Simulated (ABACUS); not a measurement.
## Geometry relaxation of Os (part 2 of 2)

Continued. System: Os (P6₃/mmc, 2 atoms in the cell). Method: Kohn-Sham DFT of a periodic cell, revPBE, PseudoDojo NC SR 0.4.1 PBE standard, no spin polarisation (ABACUS 3.10.1); cutoff 1006.82 eV, 9×9×5 k-mesh, fermi-dirac of 0.05 eV. The structure derives from an entry of the Crystallography Open Database.

Geometry of the input (Å; fractional positions):
```
2.7341  0.0000  0.0000
-1.3671  2.3678  0.0000
0.0000  0.0000  4.3197
Os 0.6667  0.3333  0.7500
Os 0.3333  0.6667  0.2500
```

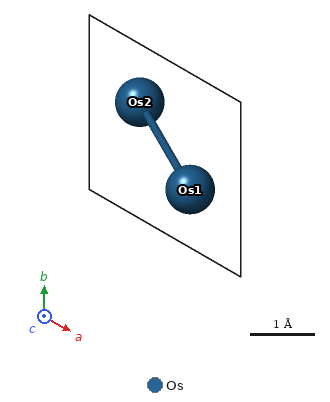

*The geometry at step 1 of the log (ball-and-stick view of the cell of the calculation, along the c axis; atoms are numbered from 1 in the order of the input).*

Log, continued
```
 SETUP K-POINTS
                                    nspin = 1
                   Input type of k points = Monkhorst-Pack(Gamma)
                                   nkstot = 405
                       right hand lattice = 1
(for reciprocal lattice: )
                             BRAVAIS TYPE = 4
                     BRAVAIS LATTICE NAME = 04. Hexagonal cell
                                    ibrav = 4
                       right hand lattice = 1
(for k-lattice: )
                             BRAVAIS TYPE = 4
                     BRAVAIS LATTICE NAME = 04. Hexagonal cell
                                    ibrav = 4
                       right hand lattice = 1
                        ROTATION MATRICES = 24
                               nkstot_ibz = 36
K-POINTS REDUCTION ACCORDING TO SYMMETRY
     IBZ    DIRECT_X    DIRECT_Y    DIRECT_Z  WEIGHT  ibz2bz
       1  0.00000000  0.00000000  0.00000000  0.0025       0
       2 -0.11111111  0.11111111  0.00000000  0.0148       1
       3 -0.22222222  0.22222222  0.00000000  0.0148       2
       4 -0.33333333  0.33333333  0.00000000  0.0148       3
       5 -0.44444444  0.44444444  0.00000000  0.0148       4
       6 -0.11111111  0.22222222  0.00000000  0.0148      10
       7 -0.22222222  0.33333333  0.00000000  0.0296      11
       8 -0.33333333  0.44444444  0.00000000  0.0296      12
       9  0.44444444  0.44444444  0.00000000  0.0148      13
      10 -0.22222222  0.44444444  0.00000000  0.0148      20
      11  0.44444444  0.33333333  0.00000000  0.0296      21
      12  0.33333333  0.33333333  0.00000000  0.0049      30
      13  0.00000000  0.00000000  0.20000000  0.0049      81
      14 -0.11111111  0.11111111  0.20000000  0.0296      82
      15 -0.22222222  0.22222222  0.20000000  0.0296      83
      16 -0.33333333  0.33333333  0.20000000  0.0296      84
      17 -0.44444444  0.44444444  0.20000000  0.0296      85
      18 -0.11111111  0.22222222  0.20000000  0.0296      91
      19 -0.22222222  0.33333333  0.20000000  0.0593      92
      20 -0.33333333  0.44444444  0.20000000  0.0593      93
      21  0.44444444  0.44444444  0.20000000  0.0296      94
      22 -0.22222222  0.44444444  0.20000000  0.0296     101
      23  0.44444444  0.33333333  0.20000000  0.0593     102
      24  0.33333333  0.33333333  0.20000000  0.0099     111
      25  0.00000000  0.00000000  0.40000000  0.0049     162
      26 -0.11111111  0.11111111  0.40000000  0.0296     163
      27 -0.22222222  0.22222222  0.40000000  0.0296     164
      28 -0.33333333  0.33333333  0.40000000  0.0296     165
      29 -0.44444444  0.44444444  0.40000000  0.0296     166
      30 -0.11111111  0.22222222  0.40000000  0.0296     172
[... 6 further k points ...]

                               nkstot now = 36
[... K-POINTS DIRECT COORDINATES: 36 rows ...]

           k-point number in this process = 9
       minimum distributed K point number = 9
[... stars of the k points ...]

[... K-POINTS CARTESIAN COORDINATES: 9 rows ...]

[... K-POINTS DIRECT COORDINATES: 9 rows ...]

 SETUP PLANE WAVES FOR WAVE FUNCTIONS
     energy cutoff for wavefunc (unit:Ry) = 74
              fft grid for wave functions = [ 30, 30, 45 ]
                    number of plane waves = 2917
                         number of sticks = 169

 PARALLEL PW FOR WAVE FUNCTIONS
     PROC   COLUMNS(POT)             PW
        1            169           2917
 --------------- sum -------------------
        1            169           2917

 SETUP NONLOCAL PSEUDOPOTENTIALS IN PLANE WAVE BASIS
 Os non-local projectors:
 projector 1 L=0
 projector 2 L=0
 projector 3 L=1
 projector 4 L=1
 projector 5 L=2
 projector 6 L=2
 projector 7 L=3
 projector 8 L=3
      TOTAL NUMBER OF NONLOCAL PROJECTORS = 64

 Init Non-Local PseudoPotential table :
 Init Non-Local-Pseudopotential done.

                                     npwx = 2087

 Make real space PAO into reciprocal space.
       max mesh points in Pseudopotential = 1001
     dq(describe PAO in reciprocal space) = 0.01
                                    max q = 1037

 number of pseudo atomic orbitals for Os is 4
WARNING: norm of atomic wavefunction # 3 of atomic type Os is 0.999998, renormalized
WARNING: norm of atomic wavefunction # 4 of atomic type Os is 0.999953, renormalized

 -------------------------------------------
 SELF-CONSISTENT
 -------------------------------------------
                                 init_chg = atomic

 PW ALGORITHM --------------- ION=   1  ELEC=   1--------------------------------
 Notice: Threshold on eigenvalues was too large.
 hsover_error=0.32 > DRHO=0.0624363
 Origin diag ethr = 0.01
 New diag ethr = 0.000195114

 Density error is 0.0636454802617
                          Error Threshold = 0.000195113557782
----------------------------------------------------------
     Energy           Rydberg                 eV
----------------------------------------------------------
 E_KohnSham     -404.8174274225      -5507.8236626472
 E_Harris       -407.3796422230      -5542.6843834335
 E_Fermi        1.9247000303         26.1868873532
----------------------------------------------------------

 PW ALGORITHM --------------- ION=   1  ELEC=   2--------------------------------

 Density error is 0.00331307122852
                          Error Threshold = 0.000198892125818
----------------------------------------------------------
     Energy           Rydberg                 eV
----------------------------------------------------------
 E_KohnSham     -404.8314144992      -5508.0139665895
 E_Harris       -404.3088355327      -5500.9039149897
 E_Fermi        1.8814085586         25.5978766630
----------------------------------------------------------

 PW ALGORITHM --------------- ION=   1  ELEC=   3--------------------------------

 Density error is 0.000190504982881
                          Error Threshold = 1.03533475891e-05
----------------------------------------------------------
     Energy           Rydberg                 eV
----------------------------------------------------------
 E_KohnSham     -404.8322374234      -5508.0251630468
 E_Harris       -404.9158189639      -5509.1623482451
 E_Fermi        1.8891349142         25.7029991234
----------------------------------------------------------

 PW ALGORITHM --------------- ION=   1  ELEC=   4--------------------------------

 Density error is 1.34563560646e-06
                          Error Threshold = 5.95328071503e-07
----------------------------------------------------------
     Energy           Rydberg                 eV
----------------------------------------------------------
 E_KohnSham     -404.8322541883      -5508.0253911452
 E_Harris       -404.8233506901      -5507.9042528379
 E_Fermi        1.8878530126         25.6855579573
----------------------------------------------------------

 PW ALGORITHM --------------- ION=   1  ELEC=   5--------------------------------

 Density error is 3.86877233174e-08
                          Error Threshold = 4.20511127019e-09
----------------------------------------------------------
     Energy           Rydberg                 eV
----------------------------------------------------------
 E_KohnSham     -404.8322547631      -5508.0253989652
 E_Harris       -404.8325877311      -5508.0299292283
 E_Fermi        1.8879925373         25.6874562892
----------------------------------------------------------

 PW ALGORITHM --------------- ION=   1  ELEC=   6--------------------------------

 Density error is 2.7397138278e-10
                          Error Threshold = 1.20899135367e-10
----------------------------------------------------------
     Energy           Rydberg                 eV
----------------------------------------------------------
 E_KohnSham     -404.8322547684      -5508.0253990374
 E_KS(sigma->0) -404.8318885760      -5508.0204167351
 E_Harris       -404.8323878066      -5508.0272091160
 E_band         -10.6652894424       -145.1087072364
 E_one_elec     -46.4509810365       -631.9980197858
 E_Hartree      46.2822809719        629.7027376542
 E_xc           -82.6537384826       -1124.5618043650
 E_Ewald        -322.0090838365      -4381.1583479363
 E_entropy(-TS) -0.0007323847        -0.0099646045
 E_descf        0.0000000000         0.0000000000
 E_exx          0.0000000000         0.0000000000
 E_Fermi        1.8879927506         25.6874591915
----------------------------------------------------------

 charge density convergence is achieved
 final etot is -5508.025399 eV
 EFERMI = 25.687459191 eV

 STATE ENERGY(eV) AND OCCUPATIONS    NSPIN == 1
 1/9 kpoint (Cartesian) = 0.0000 0.0000 0.0000 (2045 pws)
       1       -61.2343     0.00493827
       2       -61.1322     0.00493827
       3       -21.0942     0.00493827
       4       -20.2552     0.00493827
       5       -20.2552     0.00493827
       6       -20.0929     0.00493827
       7       -20.0929     0.00493827
       8       -20.0316     0.00493827
       9        14.7806     0.00493827
      10        17.9474     0.00493827
      11        22.5746     0.00493827
      12        22.5746     0.00493827
      13        22.8177     0.00493827
      14        23.3802     0.00493827
      15        23.3802     0.00493827
      16        24.0278     0.00493827
      17        24.0278     0.00493827
      18        25.4868     0.00485058
      19        27.1523    9.33065e-16
      20        27.1523    9.33065e-16

 2/9 kpoint (Cartesian) = -0.040307 0.023271 0.0000 (2087 pws)
       1       -61.2256      0.0296296
       2       -61.1290      0.0296296
       3       -21.0561      0.0296296
       4       -20.3351      0.0296296
       5       -20.2822      0.0296296
       6       -20.1765      0.0296296
       7       -20.1045      0.0296296
       8       -20.0502      0.0296296
       9        15.2623      0.0296296
      10        18.3631      0.0296296
      11        21.8858      0.0296296
      12        22.9947      0.0296296
      13        23.0768      0.0296296
      14        23.2786      0.0296296
      15        23.4411      0.0296296
      16        23.7098      0.0296296
      17        23.7716      0.0296296
      18        24.3168      0.0296296
      19        27.3679    7.51422e-17
      20        29.2122    7.18170e-33

 3/9 kpoint (Cartesian) = -0.080613 0.046542 0.0000 (2082 pws)
       1       -61.2028      0.0296296
       2       -61.1216      0.0296296
       3       -20.9508      0.0296296
       4       -20.5374      0.0296296
       5       -20.3817      0.0296296
       6       -20.3475      0.0296296
       7       -20.1363      0.0296296
       8       -20.1059      0.0296296
       9        16.5297      0.0296296
      10        19.1438      0.0296296
      11        21.2765      0.0296296
      12        21.4876      0.0296296
      13        22.6067      0.0296296
      14        23.0652      0.0296296
      15        23.7396      0.0296296
      16        24.1861      0.0296296
      17        24.4506      0.0296296
      18        24.8679      0.0296296
      19        27.7446    4.01759e-20
      20        32.0838    8.19608e-58

 4/9 kpoint (Cartesian) = -0.12092 0.069813 0.0000 (2078 pws)
       1       -61.1744      0.0296296
       2       -61.1156      0.0296296
       3       -20.8055      0.0296296
       4       -20.7668      0.0296296
       5       -20.6043      0.0296296
       6       -20.4183      0.0296296
       7       -20.1945      0.0296296
       8       -20.1751      0.0296296
       9        17.9275      0.0296296
      10        19.0286      0.0296296
      11        20.1017      0.0296296
      12        21.6532      0.0296296
      13        22.4834      0.0296296
      14        22.9288      0.0296296
      15        23.3010      0.0296296
      16        25.8756    0.000672652
      17        26.1310    4.16414e-06
      18        26.3973    2.02275e-08
      19        28.0107    1.96034e-22
      20        33.5805    8.19968e-71

 5/9 kpoint (Cartesian) = -0.16123 0.093084 0.0000 (2086 pws)
       1       -61.1526      0.0296296
       2       -61.1150      0.0296296
       3       -20.9158      0.0296296
       4       -20.7442      0.0296296
       5       -20.6753      0.0296296
       6       -20.4630      0.0296296
       7       -20.2875      0.0296296
       8       -20.2014      0.0296296
       9        18.5233      0.0296296
      10        18.6903      0.0296296
      11        19.3740      0.0296296
      12        22.1554      0.0296296
      13        22.4643      0.0296296
      14        23.0501      0.0296296
      15        23.6167      0.0296296
      16        27.2758    4.73806e-16
      17        27.7757    2.15325e-20
      18        28.1282    1.86786e-23
      19        28.6727    3.48202e-28
      20        32.3154    7.97593e-60

 6/9 kpoint (Cartesian) = -0.040307 0.069813 0.0000 (2079 pws)
       1       -61.2099      0.0296296
       2       -61.1237      0.0296296
       3       -20.9843      0.0296296
       4       -20.4544      0.0296296
       5       -20.3879      0.0296296
       6       -20.2675      0.0296296
       7       -20.1418      0.0296296
       8       -20.0875      0.0296296
       9        16.1516      0.0296296
      10        19.0490      0.0296296
      11        21.2191      0.0296296
      12        22.0442      0.0296296
      13        22.7413      0.0296296
      14        22.9624      0.0296296
      15        23.8781      0.0296296
      16        23.8873      0.0296296
      17        24.0940      0.0296296
      18        24.6965      0.0296296
      19        27.5716    1.27853e-18
      20        31.3535    1.80864e-51

[... levels at 3 further k points ...]

------------------------------------------------------------------------------------------
 TOTAL-FORCE (eV/Angstrom)
------------------------------------------------------------------------------------------
                       Os1         0.0000000000         0.0000000000         0.0000000000
                       Os2         0.0000000000         0.0000000000         0.0000000000
------------------------------------------------------------------------------------------

----------------------------------------------------------------
 TOTAL-STRESS (KBAR)
----------------------------------------------------------------
         1.1034655478         0.0000000000        -0.0000000000
         0.0000000000         1.1034655477         0.0000000000
         0.0000000000         0.0000000000         0.2477920745
----------------------------------------------------------------
 TOTAL-PRESSURE: 0.818241 KBAR

 --------------------------------------------
 !FINAL_ETOT_IS -5508.0253990373666966 eV
 --------------------------------------------
```

File opt.log
```
      Step          Energy          fmax
BFGS:    0    -5508.001491        1.005979
BFGS:    1    -5508.024208        0.211280
BFGS:    2    -5508.025399        0.009879
```

Trajectory as extended XYZ (Å, eV, eV/Å), 3 frames, from step=0 to step=2
```
2
Lattice="2.7341 0.0000 0.0000 -1.3671 2.3678 0.0000 0.0000 0.0000 4.3197" Properties=species:S:1:pos:R:3:forces:R:3 step=0 energy=-5508.00149 pressure_GPa=10.68
Os    1.3671    0.7893    3.2398    0.0000   0.0000   0.0000
Os    0.0000    1.5785    1.0799    0.0000   0.0000   0.0000
2
Lattice="2.7516 0.0000 0.0000 -1.3758 2.3830 0.0000 0.0000 0.0000 4.3509" Properties=species:S:1:pos:R:3:forces:R:3 step=1 energy=-5508.02421 pressure_GPa=2.28
Os    1.3758    0.7943    3.2631    0.0000   0.0000   0.0000
Os    0.0000    1.5887    1.0877    0.0000   0.0000   0.0000
2
Lattice="2.7566 -0.0000 0.0000 -1.3783 2.3873 0.0000 -0.0000 0.0000 4.3593" Properties=species:S:1:pos:R:3:forces:R:3 step=2 energy=-5508.02540 pressure_GPa=0.08
Os    1.3783    0.7958    3.2694    0.0000   0.0000   0.0000
Os    0.0000    1.5916    1.0898    0.0000   0.0000   0.0000
```

Key numbers

- outcome: converged
- space group (tolerance 0.01 Å): P6₃/mmc (194)
- electrons treated: 32
- free energy: −5508.0254 eV
- Fermi energy: 25.687 eV
- gap on the k-point mesh: none (metallic)
- pressure: 0.08 GPa
- final volume: 28.69 Å³
- largest force (length of the vector) at the end: under 0.001 eV/Å
- final cell: a = 2.757 Å, b = 2.757 Å, c = 4.359 Å, α = 90.00°, β = 90.00°, γ = 120.00°
- hardware: 4 threads of AMD EPYC (Zen 4), 16 GiB of memory available, shared host

Notes

Spin–orbit coupling is left out, which matters for Os.
